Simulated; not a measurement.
**Run report: MgSe, band-structure calculation**

The run: band-structure calculation of MgSe (2 atoms in the cell). Method and program: DFT, PBE with spin-orbit coupling, plane waves, PAW.

The structure derives from a Materials Project entry. The geometry comes from this level: r2SCAN.

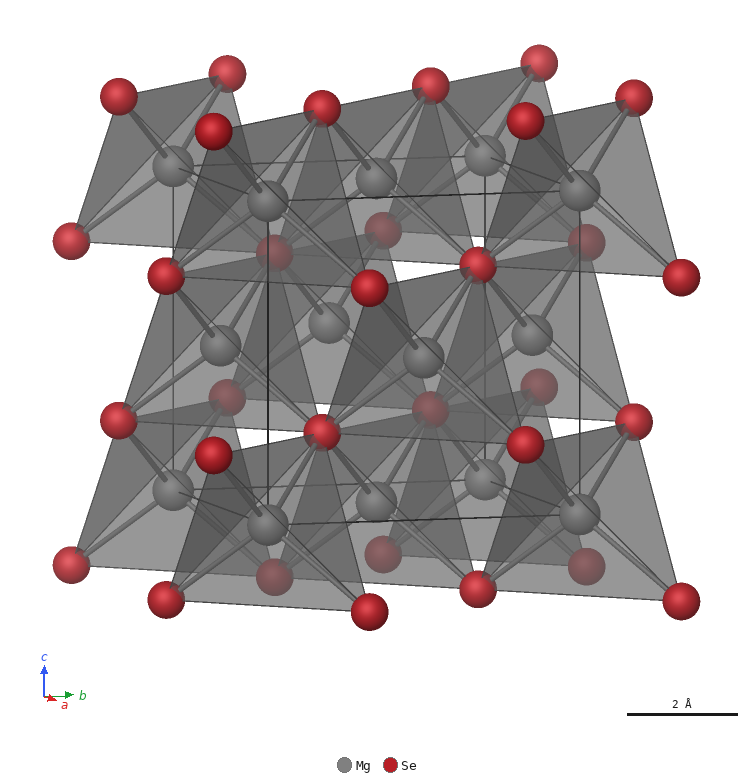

*The structure (polyhedral view of the cell 4 times as large as that of the calculation, set on its symmetry axes, seen slightly off an axis; polyhedra are completed across the faces of the cell).*

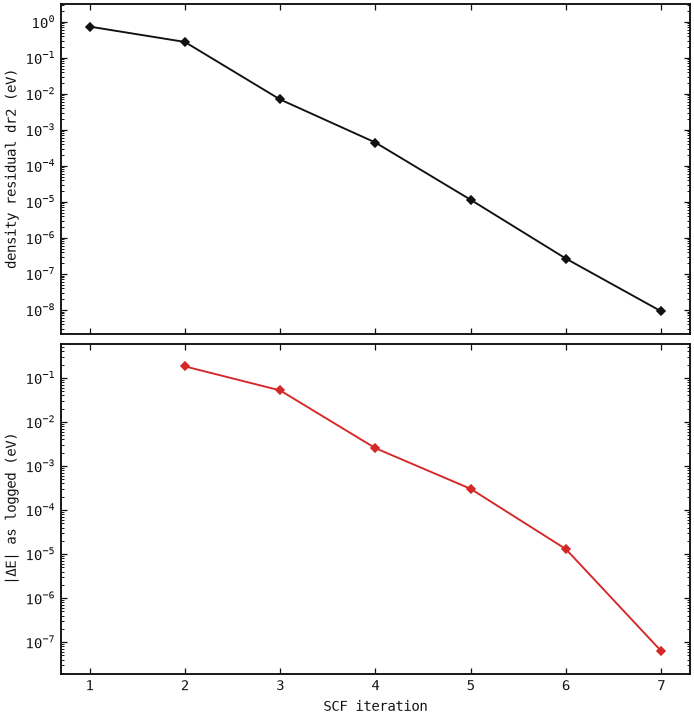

*Convergence of the self-consistent field: density residual dr2 and size of the energy change against the SCF iteration.*

The residual falls at every step.

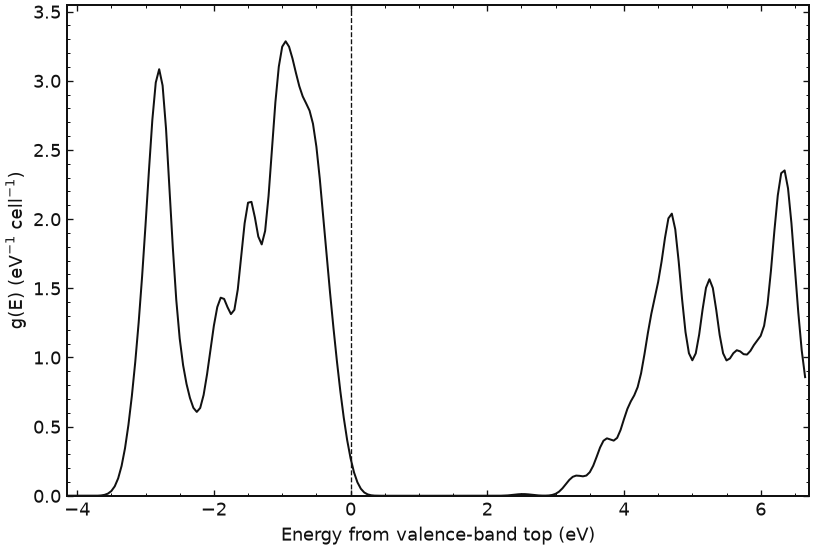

*Density of states (the curve is built from the levels of the k mesh with Gaussians 0.3 eV wide, which also blur the band edges), with energies from the valence-band top.*

There is a gap of 2.52 eV on the k-point mesh. Small ripples come from the finite k-point mesh.

The input that produced these results follows, with the program's output.

### Input
```yaml
crystal:
  lattice:
    - [0.0, 2.9735406511, 2.9735406511]
    - [2.9735406511, 0.0, 2.9735406511]
    - [2.9735406511, 2.9735406511, 0.0]
  atoms:
    - { symbol: Mg, position: [0.0, 0.0, 0.0] }
    - { symbol: Se, position: [0.25, 0.25, 0.25] }
kpoints:
  mp_grid: { grid: [8, 8, 8] }
  band_path:
    path:
      - [0.0, 0.0, 0.0]
      - [-0.5, -0.5, 0.0]
      - [-0.375, -0.375, 0.25]
      - [-0.375, 0.0, 0.375]
      - [0.0, 0.0, 0.5]
      - [-0.5, -0.25, 0.25]
    npoints: 1
hamiltonian:
  xc: pbe
scf:
  occupations: { method: fixed }
  n_extra_bands: 8
magnetization:
  noncollinear: true
  spin_orbit: true
output:
  forces: true
  stress: true
  eigenvalues: true
```

Run as:
```bash
dft run input.yaml --threads 2 --pin off --max-ram 2211MiB --backend cpu --events-out ev --progress --plain --runs-dir out
```

### The program's output
```
scf.n_extra_bands = 8 over 26 filled bands (N_el = 26.0): the run solves 34 bands
Engine: dft, aarch64-unknown-linux-gnu
Pseudopotentials: kind: paw_fr
Pseudopotential: Mg, paw_fr, valence charge 10, recommended cutoff 420 eV (normal), Mg.paw#standard-fr
Pseudopotential: Se, paw_fr, valence charge 16, recommended cutoff 420 eV (normal), Se.paw#standard-fr
Functional definition: PBE
  parameter kappa = 0.804
  parameter beta = 0.06672455060314922
  exchange = pbe_x(kappa = kappa, mu = beta*pi^2/3)
  correlation = pbe_c(beta = beta)
non-collinear run that drives no moment, with spin-orbit: no starting moment large enough to seed its density (crystal.atoms[].spin), no starting occupations that ask for one, no magnetisation constraint and no magnetic field, so the semilocal B_xc is pinned to zero
Crystal: 2 atoms, lattice volume = 52.584 Å³
Basis set: ecut = 420 eV, 965 PW (Γ), exchange–correlation on 60×60×60 points (8 copies of the dense FFT grid, shifted against one another)
Bands: 34, of which v1, the nominal top of the filled ones, is band 26 counted from 1 (25 counted from 0)
Symmetry: 24 space group operations + 24 with time reversal
Magnetic group: BNS 216.75 (UNI 1577), of the structure as read, at distance tolerance 3.7e-5 Å
k-points: 29 of 512 (time reversal used)
Projection manifold: j_resolved (fully-relativistic pseudo-atomic orbitals)
Non-local potential: Mg, projectors of the file, l = 0: 3, l = 1: 4, l = 2: 2
Non-local potential: Se, projectors of the file, l = 0: 2, l = 1: 4, l = 2: 6, l = 3: 2
PAW form: soft (Blöchl's): semilocal exchange-correlation on the pseudo side does not see the compensation charge
PAW one-centre angular grid: Mg, 110 points (default); XC on 96 Gauss nodes
PAW one-centre angular grid: Se, 590 points (default); XC on 96 Gauss nodes
Initial density: superposition of atomic densities (chi_scale 0.1, normalization cell, long waves kept (reshape's long-wave potential 0.00 eV rms))
Initial wavefunctions: pseudopotential atomic-orbital guess
Functional: x = pbe(κ = 0.804, μ = 0.2195149727645171), c = pbe(β = 0.06672455060314922)
SCF iter   1: F=—  HF=-7395.822419 eV  |F-HF|=—  |Δ(HF+E_count)|=         —  Δρ=4.44e-2  dr2=7.36e-1  dr2_m=0.00e0 (ungated)  ethr=3.10e-3  |M|=0.00e0 ∫|m|=0.00e0 μB  |m|>n=0.0e0 m-floor=0.0e0 τ_xc=0.0e0  β_m=0.30  ⟨swp⟩=8.2  Hψ=5576  notcnv=0  defer=113
preconditioner: auto → none  [insulator: Δε(μ)=2.211 eV  Ē_g=10.975 eV  n_scr=14 (ndim 8)  ℏωp=14.5 eV  f_vac=0.020  ε∞_Penn≈2.7]
SCF iter   2: F=—  HF=-7395.640514 eV  |F-HF|=—  |Δ(HF+E_count)|=   1.82e-1  Δρ=2.75e-2  dr2=2.76e-1  dr2_m=0.00e0 (ungated)  ethr=2.83e-3  |M|=0.00e0 ∫|m|=0.00e0 μB  |m|>n=0.0e0 m-floor=0.0e0 τ_xc=0.0e0  β_m=0.51  ⟨swp⟩=2.1  Hψ=1359  notcnv=0  defer=105
SCF iter   3: F=—  HF=-7395.588720 eV  |F-HF|=—  |Δ(HF+E_count)|=   5.18e-2  Δρ=4.42e-3  dr2=6.97e-3  dr2_m=0.00e0 (ungated)  ethr=1.06e-3  |M|=0.00e0 ∫|m|=0.00e0 μB  |m|>n=0.0e0 m-floor=0.0e0 τ_xc=0.0e0  β_m=0.57  ⟨swp⟩=3.5  Hψ=1593  notcnv=0  defer=112
SCF iter   4: F=—  HF=-7395.591248 eV  |F-HF|=—  |Δ(HF+E_count)|=   2.53e-3  Δρ=9.04e-4  dr2=4.44e-4  dr2_m=0.00e0 (ungated)  ethr=2.68e-5  |M|=0.00e0 ∫|m|=0.00e0 μB  |m|>n=0.0e0 m-floor=0.0e0 τ_xc=0.0e0  β_m=0.60  ⟨swp⟩=4.0  Hψ=1946  notcnv=0  defer=120
SCF iter   5: F=—  HF=-7395.591549 eV  |F-HF|=—  |Δ(HF+E_count)|=   3.02e-4  Δρ=1.82e-4  dr2=1.14e-5  dr2_m=0.00e0 (ungated)  ethr=1.71e-6  |M|=0.00e0 ∫|m|=0.00e0 μB  |m|>n=0.0e0 m-floor=0.0e0 τ_xc=0.0e0  β_m=0.79  ⟨swp⟩=2.2  Hψ=1800  notcnv=0  defer=114
SCF iter   6: F=—  HF=-7395.591562 eV  |F-HF|=—  |Δ(HF+E_count)|=   1.29e-5  Δρ=3.06e-5  dr2=2.65e-7  dr2_m=0.00e0 (ungated)  ethr=4.39e-8  |M|=0.00e0 ∫|m|=0.00e0 μB  |m|>n=0.0e0 m-floor=0.0e0 τ_xc=0.0e0  β_m=0.75  ⟨swp⟩=2.1  Hψ=1401  notcnv=0  defer=111
SCF iter   7: F=-7395.591562 eV  HF=-7395.591562 eV  |F-HF|=1.46e-8  |Δ(HF+E_count)|=   6.26e-8  Δρ=5.21e-6  dr2=9.10e-9  dr2_m=0.00e0 (ungated)  ethr=3.85e-10  |M|=0.00e0 ∫|m|=0.00e0 μB  |m|>n=0.0e0 m-floor=0.0e0 τ_xc=0.0e0  ⟨swp⟩=12.3  Hψ=6125  notcnv=0
SCF 1 converged in 7 iterations: F = -7395.591562 eV  dr2 = 9.10e-9
  greatest PAW one-centre occupation: 1.000 electrons in one spin orbital (limit 2), on the Mg atom at site 0 (counted from 0), in its partial waves of l = 0
NSCF: frozen V_eff on 6 k-points
SCF converged after 7 iterations
Magnetization: |M| = 0.0000 μB,  M = (+0.0000, +0.0000, +0.0000) μB
Absolute magnetization: 0.0000 μB (∫|m|)
  site 0: m = (+0.0000, +0.0000, +0.0000) μB, |m| = 0.0000 μB  (R = 1.06 Å)
  site 1: m = (+0.0000, +0.0000, +0.0000) μB, |m| = 0.0000 μB  (R = 1.06 Å)
Free energy (F): -7395.591562 eV
Harris-Foulkes:  -7395.591562 eV  (|F-HF|=1.46e-8)
Internal energy: -7395.591562 eV  (E = F + TS)
E sigma→0 (E₀):  -7395.591562 eV
Fermi energy:    4.288845 eV
--- Per-component energies (eV) ---
  E_band       = -772.905162
  E_kinetic    = 195.848758
  E_local      = -4409.169763  (includes V_loc(G=0)·N_el)
  E_nonlocal   = -501.034427
  E_hartree    = 1943.209470
  E_xc         = -134.111365
  E_vxc        = -136.769129  (∫ρ·V_xc dr)
  E_paw        = -2203.624687  (= ΣΔE_a)
  E_vpaw       = 191.802529  (= ΣTr[D̂ρ^β])
  E_aug_tail   = -0.000583  (compensation charges beyond the density's cutoff)
  E_ewald      = -2286.708965
  E_smearing   = -0.000000  (= −TS)
  E_closure    = -0.000000  (closes the sum)
  Σ components = -7395.591562   (vs F -7395.591562, Δ=0.00e0)
--- Forces (eV/Å), atoms counted from 1 ---
  atom   1  Mg     0.00000000    -0.00000000     0.00000000
  atom   2  Se    -0.00000000     0.00000000    -0.00000000
  max |Σ_I F_I| component: 1.98e-16 eV/Å
--- Stress (GPa, compression-positive) ---
        1.147248       0.000000      -0.000000
       -0.000000       1.147248       0.000000
       -0.000000       0.000000       1.147248
  P = ⅓ Tr σ = 1.1472 GPa (11.472 kbar)
--- Band table (eV; the first three rows and the last of 29) ---
  k-point 0: bands = ["-70.2059", "-70.2059", "-41.8703", "-41.8703", "-41.8703", "-41.8703", "-40.9789", "-40.9789", "-40.9762", "-40.9762", "-40.9762", "-40.9762", "-37.1523", "-37.1523", "-36.8644", "-36.8644", "-36.8644", "-36.8644", "-7.4381", "-7.4381", "3.9028", "3.9028", "4.2888", "4.2888", "4.2888", "4.2888", "6.8100", "6.8100", "11.2865", "11.2865", "11.2990", "11.2990", "11.2990", "11.2990"]
  k-point 1: bands = ["-70.2059", "-70.2059", "-41.8703", "-41.8703", "-41.8703", "-41.8703", "-40.9788", "-40.9788", "-40.9762", "-40.9762", "-40.9762", "-40.9761", "-37.1524", "-37.1524", "-36.8646", "-36.8646", "-36.8645", "-36.8644", "-7.3650", "-7.3650", "3.3521", "3.3521", "4.0117", "4.0117", "4.2274", "4.2274", "7.5474", "7.5474", "11.1258", "11.1258", "11.4640", "11.4640", "11.4733", "11.4759"]
  k-point 2: bands = ["-70.2058", "-70.2058", "-41.8703", "-41.8703", "-41.8702", "-41.8702", "-40.9788", "-40.9788", "-40.9761", "-40.9761", "-40.9761", "-40.9761", "-37.1527", "-37.1527", "-36.8650", "-36.8650", "-36.8646", "-36.8646", "-7.1774", "-7.1774", "2.1859", "2.1859", "3.8513", "3.8513", "4.0901", "4.0901", "8.3474", "8.3474", "11.3326", "11.3326", "11.5498", "11.5498", "11.5551", "11.5585"]
  k-point 28: bands = ["-70.2058", "-70.2058", "-41.8702", "-41.8702", "-41.8701", "-41.8701", "-40.9786", "-40.9785", "-40.9761", "-40.9761", "-40.9760", "-40.9760", "-37.1535", "-37.1531", "-36.8659", "-36.8654", "-36.8653", "-36.8652", "-6.6910", "-6.6903", "1.6060", "1.7652", "2.1800", "2.3803", "2.7861", "2.7975", "9.3686", "9.3687", "11.2460", "11.3593", "11.7070", "11.7153", "11.8605", "11.8977"]
```

### Summary

```json
{"quantity": "outcome", "value": "converged"}
{"quantity": "space group (tolerance 0.01 Å)", "value": "F-43m (216)"}
{"quantity": "electrons treated", "value": "26"}
{"quantity": "free energy", "value": "−7395.5916 eV"}
{"quantity": "Fermi energy", "value": "4.289 eV"}
{"quantity": "gap on the k-point mesh", "value": "2.52 eV"}
{"quantity": "net moment of the cell", "value": "0.00 μB"}
{"quantity": "integrated absolute moment", "value": "0.00 μB"}
{"quantity": "pressure", "value": "1.15 GPa"}
{"quantity": "largest force (length of the vector)", "value": "under 0.001 eV/Å"}
{"quantity": "hardware", "value": "2 threads of Arm Neoverse N1, 24 GiB of memory available, shared host"}
{"quantity": "wall time", "value": "13 s (CPU time 25 s)"}
{"quantity": "peak memory", "value": "0.46 GiB"}
```
